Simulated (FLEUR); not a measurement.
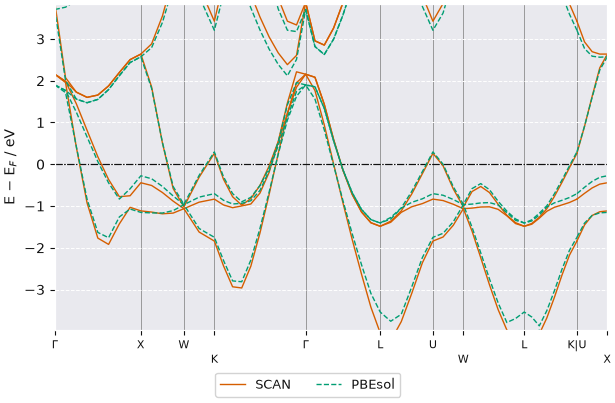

Band structures of rocksalt ZrB, space group Fm-3m, 2 atoms in the primitive cell (cubic a = 4.650 Å), by two methods on the same cell. Each is counted from its own Fermi level.

Question: How do the methods compare?

Answer: Both give a metal. Levels within 1 eV of the Fermi level in either run differ by 0.08 eV on average and by 0.17 eV at most (at X). Filled levels 1 to 5 eV under it lie 0.18 eV deeper on average in SCAN than in PBEsol.

Settings. SCAN: all-electron, no spin polarisation, no spin-orbit coupling, 10×10×10 k mesh, Fermi-Dirac smearing of 0.05 eV (FLEUR MaX-R8.1 (later development tree)). PBEsol: all-electron, no spin polarisation, no spin-orbit coupling, 10×10×10 k mesh, Fermi-Dirac smearing of 0.05 eV (FLEUR MaX-R8.1 (later development tree)).

Bands are joined in order of energy. SCAN: the meta-GGA is that of a development version, with a GGA for the radial functions and cores and without core tails.

Wall time of the runs with 2 atoms in the input: PBEsol band structure, 25 s on one thread of Intel Xeon Platinum 8488C (Sapphire Rapids); SCAN band structure, 45 s on one thread of Arm Neoverse V1. The times give a sense of scale, and aren't a controlled comparison. The hosts were shared with other jobs.
